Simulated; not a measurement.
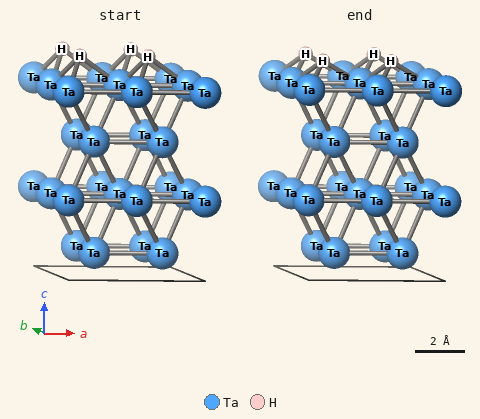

The structure of a slab of composition Ta$_{4}$H (cut from the Im-3m phase) before (left) and after (right) a constrained relaxation, at one scale.

The picture is a ball-and-stick view of the 2 × 2 repeat of the cell, outlined in the plane, without the vacuum, seen slightly off an axis.

Case: H put at a hollow Ta-Ta-Ta site. The slab is the (1 1 0) face of Ta with H on it. 2 atoms are held fixed.

Computed with DFT PBEsol, scalar-relativistic, plane waves, PAW.

Input
```yaml
crystal:
  lattice:
    - [2.8410132459, 0.0, 0.0]
    - [-0.9470044153, 2.6785329755, 0.0]
    - [0.0, 0.0, 25.9590328048]
  atoms:
    - { symbol: Ta, position: [0.5, 0.5, 0.3274390099] }
    - { symbol: Ta, position: [0.0, 0.0, 0.416798179] }
    - { symbol: Ta, position: [0.5, 0.5, 0.50584702] }
    - { symbol: Ta, position: [0.0, 0.0, 0.5912936046] }
    - { symbol: H, position: [0.3333333333, 0.6666666667, 0.641372512] }
basis:
  ecutwfc: 420
kpoints:
  mp_grid: { grid: [11, 11, 1] }
hamiltonian:
  xc: pbesol
scf:
  occupations: { method: gaussian, width: 0.1 }
output:
  forces: true
  eigenvalues: true
  write_density: true
  write_potential: true
  elf: true
  volumetric_format: npy
relax:
  adjacent_minimum: "off"
  f_tol: 0.03
  max_steps: 70
  constraints: [{ sites: [0, 1] }]
efield:
  axis: 3
  dipole_correction: true
  ramp_width: 0.04
```

Run as
```bash
dft run input.yaml --threads 2 --pin off --max-ram 5120MiB --backend cpu --events-out ev --progress --plain --runs-dir out
```

Q: What changed between the two?

A: The atom that moves furthest is H5 (0.25 Å at 41° to the normal (−c side)). Largest moves by element: H 0.25 Å, Ta 0.08 Å. The cell doesn't change. Among the contacts that change: Ta4–H5 2.231 → 2.045 Å, Ta3–Ta4 3.210 → 3.289 Å, Ta3–Ta4 (another image) 2.759 → 2.828 Å, Ta4–H5 (another image) 2.020 → 1.967 Å. Among the angles between lasting bonds that change: Ta4–H5–Ta4 94.6° → 106.6°, Ta4–H5–Ta4 83.7° → 90.1°. The energy falls by 0.139 eV per cell of the calculation in 4 geometry steps. Largest force component left free by the constraints: 1.2 eV/Å at the start, 0.0029 eV/Å at the end. The run took 51 s on 2 threads of Intel(R) Xeon(R) Platinum 8488C (Sapphire Rapids) (shared host), peak memory 0.55 GiB.

Limits of the set-up: the periodic images lie only 2.8 Å apart, so the values are limited by the cell's size.
